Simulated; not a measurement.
Run report: InS, single-point calculation

InS (8 atoms in the cell), computed with DFT, PBE0, plane waves, PAW.

The structure derives from a Materials Project entry. The run did not end well. The geometry comes from this level: r2SCAN. Figures and captions count atoms from 1; the log counts them from 0 in places.

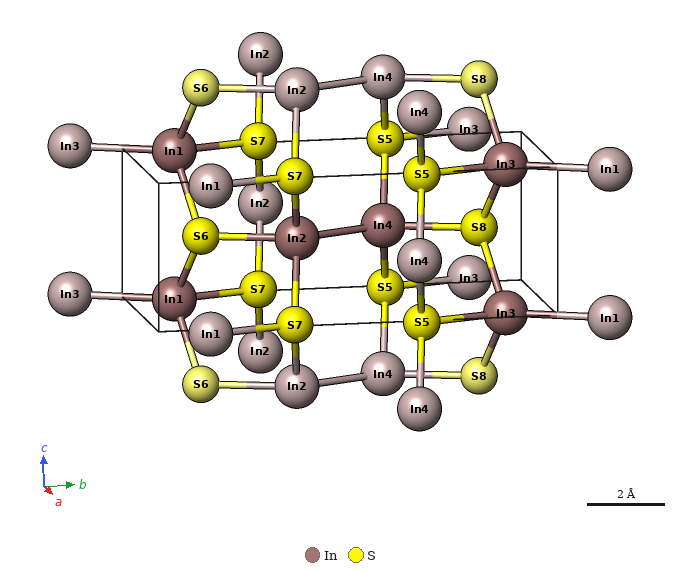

Figure 1. The structure (ball-and-stick view of the cell of the calculation, set on other vectors, seen slightly off an axis; neighbours outside the cell are drawn fainter; atoms are numbered from 1 in the order of the input). An atom can appear more than once, as a periodic image.

**Input file**
```yaml
crystal:
  lattice:
    - [3.9633962322, 0.0, -0.0732305249]
    - [0.0, 10.6726966621, 0.0]
    - [-3.8766298393, 0.0, 4.7683367431]
  atoms:
    - { symbol: In, position: [0.1238492197, 0.1193084513, 0.1238476793] }
    - { symbol: In, position: [0.1238492197, 0.3806915487, 0.6238476793] }
    - { symbol: In, position: [0.8761507803, 0.8806915487, 0.8761523207] }
    - { symbol: In, position: [0.8761507803, 0.6193084513, 0.3761523207] }
    - { symbol: S, position: [0.0415212265, 0.6555517113, 1.0415213371] }
    - { symbol: S, position: [0.9584787735, 0.1555517113, 0.4584786629] }
    - { symbol: S, position: [0.9584787735, 0.3444482887, -0.0415213371] }
    - { symbol: S, position: [0.0415212265, 0.8444482887, 0.5415213371] }
kpoints:
  mp_grid: { grid: [6, 2, 6] }
  band_path:
    path:
      - [0.0, 0.0, 0.0]
      - [1.4625e-06, 0.0, 0.4999985375]
      - [1.4625e-06, 0.5, 0.4999985375]
      - [0.0, 0.5, 0.0]
      - [-0.5, 0.0, 0.5]
      - [-0.4999985375, 0.0, 0.9999985375]
      - [-0.4999985375, 0.5, 0.9999985375]
      - [-0.5, 0.5, 0.5]
      - [0.0, 0.0, 0.346354]
      - [0.0, 0.276042, 0.0]
      - [0.0, 0.25, 0.0]
    npoints: 1
hamiltonian:
  xc: pbe0
scf:
  occupations: { method: fixed }
  n_extra_bands: 6
output:
  forces: true
  stress: true
  eigenvalues: true
```

Machine: 4 threads of Arm Neoverse V1, 24 GiB of memory available, shared host.

Run as:
```bash
dft run input.yaml --threads 4 --pin off --max-ram 5529MiB --backend cpu --events-out ev --progress --plain --runs-dir out
```

**Output**
```
Warning: the atoms were moved onto the symmetric positions of the space group found under crystal.symmetry.tolerance 1.0e-5 (fractional; no operation is sought that the atoms, as they stand in a round, miss by more than twice it, and no atom is moved by as much as it), and the run uses the moved positions. Before a round's move an operation carried an atom to 1.22e-5 Å from where it should land, the largest such distance. Atom 0 (counting from 0) moved farthest, by 6.11e-6 Å; the longest move in fractions of the cell, of whichever atom, is 0.15 of the tolerance, in 1 round. To run the atoms as typed, lower crystal.symmetry.tolerance until the operations that they miss are no longer found, or set crystal.symmetry.detect: false (a key that needs symmetry detection or time reversal refuses this as the deck is read). The positions used, in the order of the run's atom list: position: [0.12384767929999999, 0.1193084513, 0.1238476793]; position: [0.12384767929999999, 0.3806915487, 0.6238476793]; position: [0.8761523207, 0.8806915487, 0.8761523207]; position: [0.8761523207, 0.6193084513, 0.3761523207]; position: [0.04152133710000004, 0.6555517113, 1.0415213371]; position: [0.9584786629, 0.1555517113, 0.4584786629]; position: [0.9584786629, 0.3444482887, -0.0415213371]; position: [0.04152133710000004, 0.8444482887, 0.5415213371]; The lattice was moved too: crystal.lattice misses the space group found at crystal.symmetry.tolerance 1.0e-5 in a digit that the deck types, which is why this is a warning: making the lattice exact moves one of its numbers by a whole unit of that number's last typed decimal, or more. The operation that it misses by the most changes a squared length by the fraction 6.93e-6. The run uses the lattice that is a stretch of the typed one, with no rotation, onto the one that keeps every operation to a double's rounding (on a very oblique basis the stretch itself rounds by more); the deck's lattice vector that moved farthest moved by 1.06e-5 Å. To run the lattice as typed, set crystal.symmetry.tolerance under 6.93e-6, the least fraction by which an operation that the lattice misses changes a squared length (the same key also sets how far an atom may lie from its image, so lowering it can lose operations that the atoms keep only within it), or set crystal.symmetry.detect: false, as for the atoms. crystal.lattice made exact, in Å and degrees: [[3.9633961053198408, 1.5247158593636871e-21, -0.07323739160977608], [4.10297637544021e-21, 10.6726966621, -1.5169569891223015e-22], [-3.8766378468406537, -1.558093268116542e-21, 4.768343760128261]]. Pasted over the deck's crystal.lattice, beside positions in fractional coordinates, it runs the same cell (given as lengths and angles, that cell in the form's own orientation, a rigid turn of the misfit's size from the one run here, for which a checkpoint.post_process_only pass over this run's state can be refused: where this run relaxes nothing, give such a pass this deck's own crystal.lattice, as typed; behind a relaxation, as crystal.lattice, the state's own cell, identity.cell in its checkpoint.json), and a matrix so pasted ends this notice, except on a very skew basis of the lattice, where the rounding of the pasted numbers themselves can read as a misfit: the cell is then moved again, and that move is told again. The lattice as run is in this notice's lattice.as_run_ang field (Run.prep()["deck_notices"] in Python, the deck_notice line of an events file, deck_notices of dft run --dry-run=json, or deck_notices in record.json in the deck's checkpoint.write directory).
Warning: output.stress: scf.convergence.dr2_threshold = 1e-7 eV (the SCF's general default) is looser than the 8e-10 eV advised for a printed stress (1e-10 eV for each atom of the cell: 8). What an SCF threshold leaves in a stress goes as its square root, and in the free energy as the threshold itself, and one threshold admits the most on a small cell: of the crystals measured, under no hybrid functional and no lock of the moments, on runs that ended without the residual-converged pass, on stresses that held no estimate of that error, the worst erred by over 100 MPa in a component at 1e-7 eV an atom and by under 5 at 1e-10. Set scf.convergence.dr2_threshold to 8e-10 eV or tighter. The threshold is an SCF's pass mark: one that does not reach it within its budget of iterations ends unconverged, or closes short of it on a stop that the run arms, and scf.convergence.dr2_threshold's page says what that costs each kind of run
Warning: output.stress: scf.exx.energy_threshold = 1e-6 eV is looser than the 8e-8 eV advised for a stress under a hybrid functional (1e-8 eV for each atom of the cell: 8). Every SCF of the exchange loop can meet its threshold on dr2 while the loop round them stops early: no threshold on dr2 bounds what that leaves in the stress. Set scf.exx.energy_threshold to 8e-8 eV or tighter. The threshold is the loop's pass mark: a loop that does not reach it within its budget of cycles ends unconverged, and scf.exx.energy_threshold's page has the law
scf.n_extra_bands = 6 over 38 filled bands (N_el = 76.0): the run solves 44 bands
Engine: dft, aarch64-unknown-linux-gnu
Pseudopotentials: kind: paw
Pseudopotential: In, paw, valence charge 13, recommended cutoff 420 eV (normal), In.paw
Pseudopotential: S, paw, valence charge 6, recommended cutoff 420 eV (normal), S.paw
Functional definition: PBE0
  parameter a = 0.25
  parameter kappa = 0.804
  parameter beta = 0.06672455060314922
  exchange = (1 - a)*pbe_x(kappa = kappa, mu = beta*pi^2/3) + a*exact_x
  correlation = pbe_c(beta = beta)
davidson cushion auto → on  (no smearing: the cushion is to keep the highest requested band from converging to the state above it; pin scf.eigensolver.cushion to override)
Crystal: 8 atoms, lattice volume = 198.671 Å³
Basis set: ecut = 420 eV, 3917 PW (Γ), exchange–correlation on 54×144×90 points (8 copies of the dense FFT grid, shifted against one another)
Bands: 44, of which v1, the nominal top of the filled ones, is band 38 counted from 1 (37 counted from 0)
Symmetry: 8 space group operations
Space group: Pnnm (ITA 58), of the structure as read, at distance tolerance 5.8e-5 Å
k-points: 32 of 72
Non-local potential: In, projectors of the file, l = 0: 2, l = 1: 2, l = 2: 2, l = 3: 2
Non-local potential: S, projectors of the file, l = 0: 2, l = 1: 2, l = 2: 2
PAW form: soft (Blöchl's): semilocal exchange-correlation on the pseudo side does not see the compensation charge
PAW frozen core: In, regenerated for the run's functional, and the local potential with it (the file was generated under x = pbe(κ = 0.804, μ = 0.2195149727645171), c = pbe(β = 0.06672455060314922))
PAW frozen core: S, regenerated for the run's functional, and the local potential with it (the file was generated under x = pbe(κ = 0.804, μ = 0.2195149727645171), c = pbe(β = 0.06672455060314922))
PAW one-centre angular grid: In, 590 points (default); XC on 64 Gauss nodes
PAW one-centre angular grid: S, 110 points (default); XC on 64 Gauss nodes
Initial density: superposition of atomic densities (neutral atoms: chi_scale 0, normalization atom), corrected by the library's trained network
Initial wavefunctions: pseudopotential atomic-orbital guess
Functional: x = pbe(κ = 0.804, μ = 0.2195149727645171), c = pbe(β = 0.06672455060314922), warm-up for x = 0.75 pbe(κ = 0.804, μ = 0.2195149727645171) + 0.25 exact, c = pbe(β = 0.06672455060314922)
SCF iter   1: F=—  HF=-26003.698137 eV  |F-HF|=—  |Δ(HF+E_count)|=         —  Δρ=2.27e-3  dr2=2.02e-2  ethr=1.77e-3  ⟨swp⟩=8.7  Hψ=7053  notcnv=0
preconditioner: auto → none  [insulator: Δε(μ)=1.575 eV  Ē_g=12.947 eV  n_scr=42 (ndim 8)  ℏωp=23.0 eV  f_vac=0.000]
SCF iter   2: F=—  HF=-26003.699607 eV  |F-HF|=—  |Δ(HF+E_count)|=   1.47e-3  Δρ=1.13e-3  dr2=5.00e-3  ethr=2.66e-5  ⟨swp⟩=5.0  Hψ=5244  notcnv=0  defer=1
iter 3 solved again at ethr=2.70e-7 eV; its pass at ethr=6.58e-6 eV (dr2=2.06e-4 eV) is discarded
SCF iter   3: F=-26003.698732 eV  HF=-26003.698474 eV  |F-HF|=2.59e-4  |Δ(HF+E_count)|=   1.13e-3  Δρ=4.09e-4  dr2=1.89e-4  ethr=2.70e-7  ⟨swp⟩=3.9  Hψ=8076  notcnv=0
SCF 1 stopped early in 3 iterations: F = -26003.698732 eV  dr2 = 1.89e-4
  greatest PAW one-centre occupation: 0.982 electrons in one spin orbital (limit 2), on the In atom at site 3 (counted from 0), in its partial waves of l = 2
Initial density: handed on by an earlier stage of this run
Initial wavefunctions: those handed on with the density
Functional: x = 0.75 pbe(κ = 0.804, μ = 0.2195149727645171) + 0.25 exact, c = pbe(β = 0.06672455060314922)
Frozen-core exchange: fock
SCF iter   1: F=—  HF=-26019.847129 eV  |F-HF|=—  |Δ(HF+E_count)|=         —  Δρ=5.37e-3  dr2=4.06e-2  ethr=2.49e-6  ⟨swp⟩=7.5  Hψ=8288  notcnv=0
preconditioner: auto → none  [insulator: Δε(μ)=2.938 eV  Ē_g=15.639 eV  n_scr=42 (ndim 8)  ℏωp=23.0 eV  f_vac=0.000]
SCF iter   2: F=—  HF=-26019.836867 eV  |F-HF|=—  |Δ(HF+E_count)|=   1.03e-2  Δρ=2.00e-3  dr2=1.17e-2  ethr=2.49e-6  ⟨swp⟩=4.0  Hψ=4756  notcnv=0
SCF iter   3: F=—  HF=-26019.877030 eV  |F-HF|=—  |Δ(HF+E_count)|=   4.02e-2  Δρ=1.38e-3  dr2=3.94e-3  ethr=2.49e-6  ⟨swp⟩=4.7  Hψ=5369  notcnv=0
SCF iter   4: F=—  HF=-26019.876025 eV  |F-HF|=—  |Δ(HF+E_count)|=   1.00e-3  Δρ=1.80e-4  dr2=3.07e-4  ethr=2.49e-6  ⟨swp⟩=3.1  Hψ=3719  notcnv=0
SCF iter   5: F=—  HF=-26019.877402 eV  |F-HF|=—  |Δ(HF+E_count)|=   1.38e-3  Δρ=2.21e-4  dr2=1.00e-4  ethr=9.30e-8  ⟨swp⟩=4.9  Hψ=5328  notcnv=0
SCF iter   6: F=-26019.877377 eV  HF=-26019.877378 eV  |F-HF|=8.46e-7  |Δ(HF+E_count)|=   2.44e-5  Δρ=3.45e-5  dr2=1.65e-5  ethr=9.30e-8  ⟨swp⟩=3.0  Hψ=3425  notcnv=0
SCF 2 stopped early in 6 iterations: F = -26019.877377 eV  dr2 = 1.65e-5
  Residual-converged pass: ⟨swp⟩=4.0  Hψ=5328  notcnv=0  max |occ|·‖R‖ = 5.6e-6 eV (tolerance 6.7e-6 eV)  dr2=1.64e-5  dr2_onsite=2.88e-7  max |Δocc| = 0.0e0
  greatest PAW one-centre occupation: 0.985 electrons in one spin orbital (limit 2), on the In atom at site 3 (counted from 0), in its partial waves of l = 2
hybrid outer 1: dexx = +4.925e-2 eV, tail = 7.91e-5 eV
Frozen-core exchange: fock
SCF iter   1: F=—  HF=-26019.876822 eV  |F-HF|=—  |Δ(HF+E_count)|=         —  Δρ=4.20e-5  dr2=4.61e-6  ethr=5.20e-7  ⟨swp⟩=3.0  Hψ=3187  notcnv=0
preconditioner: auto → none  [insulator: Δε(μ)=3.007 eV  Ē_g=15.645 eV  n_scr=42 (ndim 8)  ℏωp=23.0 eV  f_vac=0.000]
SCF iter   2: F=—  HF=-26019.876826 eV  |F-HF|=—  |Δ(HF+E_count)|=   3.40e-6  Δρ=1.75e-5  dr2=5.73e-7  ethr=5.22e-9  ⟨swp⟩=4.5  Hψ=5140  notcnv=0  defer=2
SCF iter   3: F=—  HF=-26019.876826 eV  |F-HF|=—  |Δ(HF+E_count)|=   3.06e-7  Δρ=7.80e-6  dr2=9.48e-8  ethr=6.82e-10  ⟨swp⟩=3.9  Hψ=3710  notcnv=0  defer=16
SCF iter   4: F=—  HF=-26019.876826 eV  |F-HF|=—  |Δ(HF+E_count)|=   1.34e-8  Δρ=3.78e-6  dr2=1.60e-8  ethr=1.10e-10  ⟨swp⟩=3.8  Hψ=4005  notcnv=0  defer=3
SCF iter   5: F=—  HF=-26019.876826 eV  |F-HF|=—  |Δ(HF+E_count)|=  7.20e-10  Δρ=7.34e-7  dr2=3.96e-9  ethr=1.71e-11  ⟨swp⟩=3.2  Hψ=3515  notcnv=0  defer=1
SCF iter   6: F=-26019.876826 eV  HF=-26019.876826 eV  |F-HF|=3.19e-9  |Δ(HF+E_count)|=   5.25e-9  Δρ=1.05e-6  dr2=4.04e-9  ethr=1.15e-12  ⟨swp⟩=6.2  Hψ=6064  notcnv=0  defer=37
SCF 3 converged in 6 iterations: F = -26019.876826 eV  dr2 = 4.04e-9
  Residual-converged pass: ⟨swp⟩=3.0  Hψ=3227  notcnv=0  max |occ|·‖R‖ = 8.5e-7 eV (tolerance 8.9e-7 eV)  dr2=4.09e-9  dr2_onsite=8.22e-11  max |Δocc| = 0.0e0
```

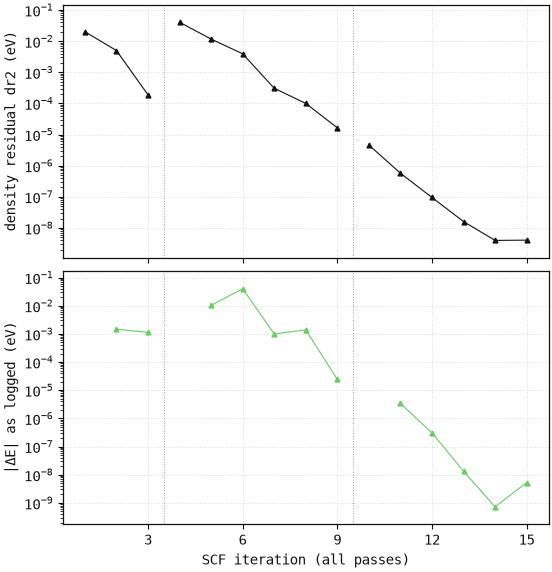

Figure 2. Convergence of the self-consistent field: density residual dr2 and size of the energy change against the SCF iteration. The run starts with a semilocal functional; after that each stretch between dotted lines is one SCF of the hybrid functional between two exact rebuilds of the exchange operator by the outer loop. Early passes are stopped at a loose threshold. The passes take 3, 6 and 6 iterations.

```
hybrid outer 2: dexx = +4.053e-6 eV, tail = 3.21e-8 eV, Δε = 2.70e-3 eV (about 7.37e-5 eV left of the loop's levels), ΔF = 2.34e-3 eV/Å (tail 4.48e-4)
the search or the solves at the SCF's close seem to have found levels that the self-consistency loop had missed (the run counts 1). By its estimate they hold under 1e-12 electrons; where the run keeps them, the occupations were computed again with them
NSCF: frozen V_eff on 11 k-points
```

**Outcome**

- outcome: stopped at the time limit
- space group (tolerance 0.01 Å): Pnnm (58)
- wall time: 13 min (CPU time 50 min)
- peak memory: 4.6 GiB

**What went wrong**

The run was cut off by its time limit, so the output is incomplete. The program warns: the exchange loop's threshold is looser than advised for the stress; the SCF threshold is looser than advised for the printed stress; the structure was made exactly symmetric.
